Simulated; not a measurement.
SnO2

Input file:

```
crystal:
  lattice:
    - [3.2116592179, 0.0, 0.0]
    - [-1.605829609, 2.781378471, 0.0]
    - [0.0, 0.0, 9.3128482342]
  atoms:
    - { symbol: Sn, position: [0.0, 0.0, 0.5] }
    - { symbol: Sn, position: [0.0, 0.0, 0.0] }
    - { symbol: O, position: [0.6666666667, 0.3333333333, 0.3970883154] }
    - { symbol: O, position: [0.6666666667, 0.3333333333, 0.1029116846] }
    - { symbol: O, position: [0.3333333333, 0.6666666667, 0.6029116846] }
    - { symbol: O, position: [0.3333333333, 0.6666666667, 0.8970883154] }
basis:
  ecutwfc: 520.0
kpoints:
  mp_grid: { grid: [12, 12, 4] }
hamiltonian:
  xc: lda
  pseudopotentials: { kind: paw }
  dispersion: d3bj
scf:
  occupations: { method: gaussian, width: 0.05 }
output:
  forces: true
  stress: true
  eigenvalues: true
  write_density: true
  write_potential: true
  elf: true
  volumetric_format: npy
```

Command:

```sh
dft run input.yaml --threads 1 --pin off --max-ram 2048MiB --backend cpu --events-out ev --progress --plain --runs-dir out
```

Below, planes, directions and counts refer to the conventional cell (a = 3.21 Å, b = 3.21 Å, c = 9.31 Å, α = 90.00°, β = 90.00°, γ = 120.00°).

Space group P6₃/mmc; a cell that goes back to a database of computed crystals (as listed there, or changed since), not necessarily the ambient phase; computed pressure about −3 GPa in this cell.

Theory: DFT LDA+D3(BJ), scalar-relativistic, plane waves, PAW.

What will maps of the valence pseudo-density and electron localisation function show?

Sn–O (2.09 Å): ρ at the midpoint is about 0.65 e/Å³; the ELF peaks at about 0.80 in the valence shell of O, 0.6 Å from its nucleus, and is about 0.25 at the midpoint; no shared electron pair shows on this line.

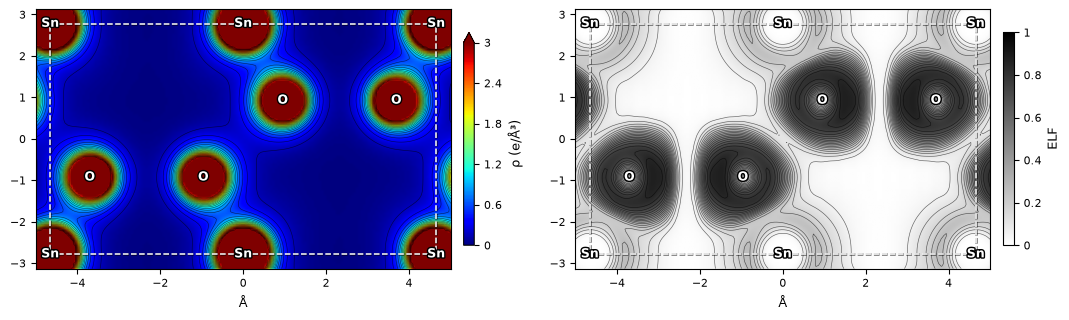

Computed valence pseudo-density and electron localisation function on the (110) plane of the conventional cell, in this order. 

In a PAW calculation such maps are meaningful between the atoms, not at the nuclei.

Timing: the LDA+D3(BJ) single point behind this (6 atoms in its input) took 27 s of wall time on one thread of Arm Neoverse N1, with a peak memory of 0.41 GiB. The host was shared, and the program was a development build.
